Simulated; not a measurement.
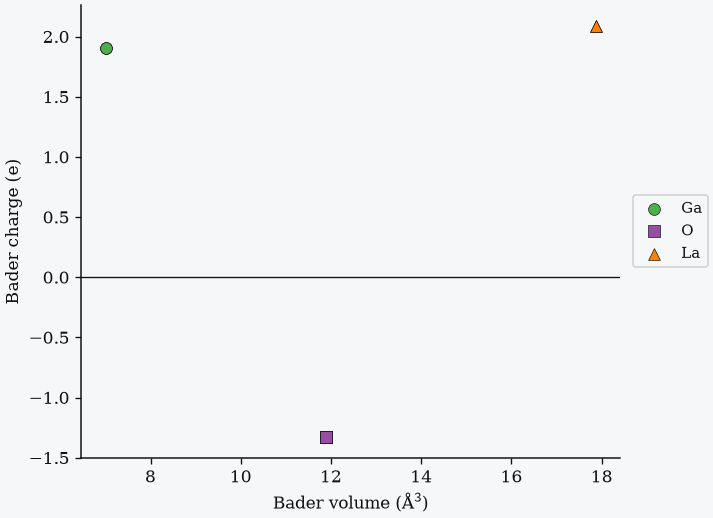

The picture comes from a calculation with the program.

Bader charges of the atoms (positive: electrons lost), against the volumes of their basins.

Input of the run:

```
crystal:
  lattice:
    - [2.787136, 1.609156, 4.502942]
    - [-2.787136, 1.609156, 4.502942]
    - [0.0, -3.218302, 4.502942]
  atoms:
    - { symbol: Ga, position: [0.0, 0.0, 0.0] }
    - { symbol: Ga, position: [0.5, 0.5, 0.5] }
    - { symbol: O, position: [0.8048, 0.6952, 0.25] }
    - { symbol: O, position: [0.25, 0.8048, 0.6952] }
    - { symbol: O, position: [0.6952, 0.25, 0.8048] }
    - { symbol: O, position: [0.1952, 0.3048, 0.75] }
    - { symbol: O, position: [0.75, 0.1952, 0.3048] }
    - { symbol: O, position: [0.3048, 0.75, 0.1952] }
    - { symbol: La, position: [0.25, 0.25, 0.25] }
    - { symbol: La, position: [0.75, 0.75, 0.75] }
  symmetry: { tolerance: 0.0003 }
kpoints:
  mp_grid: { grid: [6, 6, 6], shift: [0, 0, 0] }
  band_path:
    path:
      - [0.0, 0.0, 0.0]
      - [0.5, 0.5, 0.5]
      - [0.74819781, 0.25180219, 0.5]
      - [0.5, -0.25180219, 0.25180219]
      - [0.5, 0.0, 0.0]
      - [0.0, 0.0, 0.0]
      - [0.3759011, -0.3759011, 0.0]
      - [0.6240989, 0.0, 0.3759011]
      - [0.5, 0.0, 0.5]
      - [0.0, 0.0, 0.0]
    npoints: 6
magnetization:
  spin_polarized: false
scf:
  occupations: { method: fermi_dirac }
  lower_state_search: "off"
  max_iter: 200
hamiltonian:
  pseudopotentials: { kind: paw }
  xc: pbe
basis:
  ecutwfc: 420
  fft_grid_basis: typed
output:
  forces: true
  stress: true
  eigenvalues: true
  bader: true
  populations: true
  elf: true
  write_potential: true
  volumetric_format: npy
  dos:
    e_range: [-12, 8]
    de: 0.05
    projected: { site_lists: { Ga: [Ga], La: [La], O: [O] } }
checkpoint:
  read: saved_state
```

> What are the charges by element?

The Bader charges are La +2.09 e, Ga +1.90 e and O −1.33 e. Summed over the cell, La gives up most (4.2 e) and O takes most (8.0 e).

> Which atoms take the most room?

La has the largest basins, 17.9 Å³ on average, and Ga the smallest, 7.0 Å³.

The run behind this (10 atoms in its input) needed 80 s on one thread (processor not recorded). The program was a development build.
